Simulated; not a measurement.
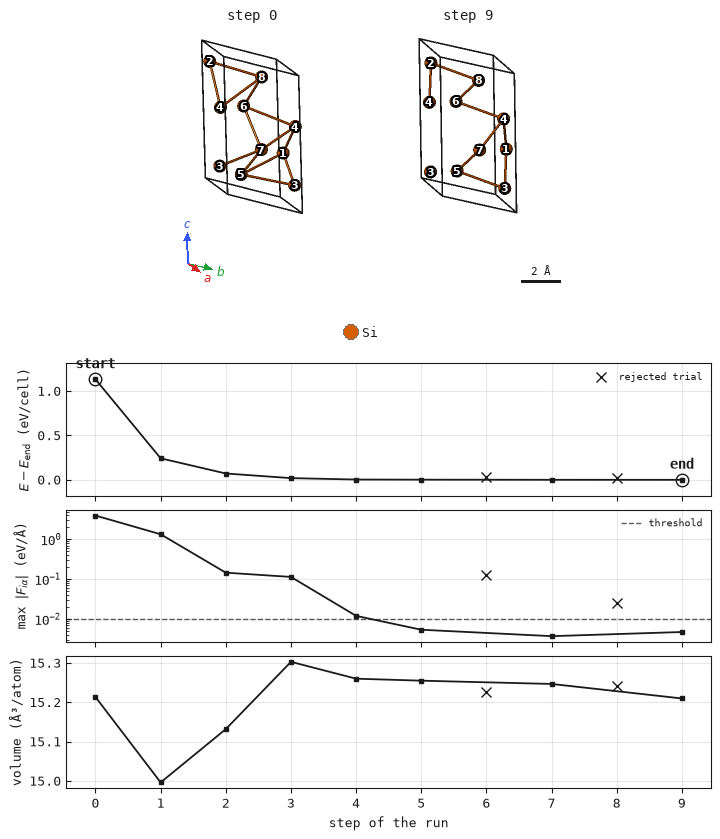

First and last geometry of a relaxation of a crystal of Si (set up in P1), with the history of the run. Style: ball-and-stick. Shown: the cell of the calculation, slightly off an axis.

Case: a zone-boundary wave of random shape, sigma 0.1 Å; relaxed back.

The calculation used an electronic-structure code, DFT r2SCAN, scalar-relativistic, plane waves, PAW. Settings: plane-wave cutoff 500 eV; k-point mesh 10 × 8 × 6; occupations gaussian; smearing width 0.15 eV; no spin polarisation; cell and atoms relaxed; force threshold 0.01 eV/Å; at most 80 steps.

Did the run converge, and what did it change?

Answer. The run was cut off at its time limit before the relaxation converged, so the last structure is only a point on the way. The atom that moves furthest relative to the cell is Si4 (0.47 Å roughly along [−3 −3 1]). The drawn cell changes at constant volume: a 3.625 → 3.642 Å (+0.5 %), b 5.255 → 5.216 Å (−0.7 %), c 7.249 → 7.285 Å (+0.5 %), α 108.4° → 105.4°, β 94.9° → 97.7°, γ 108.4° → 109.7°. Near-neighbour distances that change, for instance: Si4–Si8 3.677 → 3.079 Å, Si4–Si7 3.598 → 3.079 Å, Si1–Si6 3.556 → 3.079 Å, Si1–Si4 2.686 → 3.134 Å. Among the angles between lasting bonds that change: Si3–Si1–Si6 121.3° → 151.2°, Si1–Si4–Si2 177.5° → 147.6°, Si1–Si3–Si5 133.3° → 104.1°. Within 0.06 Å the space group is P1 at the start and Imma at the end; at a tighter tolerance it can be lower. After 7 accepted moves (9 points after the start) the energy has fallen by 1.132 eV per cell of the calculation. Largest force component: 4 eV/Å at the start, 0.0048 eV/Å at the end. The pressure goes from 3.61 to 0.16 GPa. The line search rejected the trial steps at points 6, 8 of the run, counted from 0. Cost: 13 min on 2 threads of Intel(R) Xeon(R) Platinum 8488C (Sapphire Rapids), with other jobs on the host, peak memory 1.2 GiB.
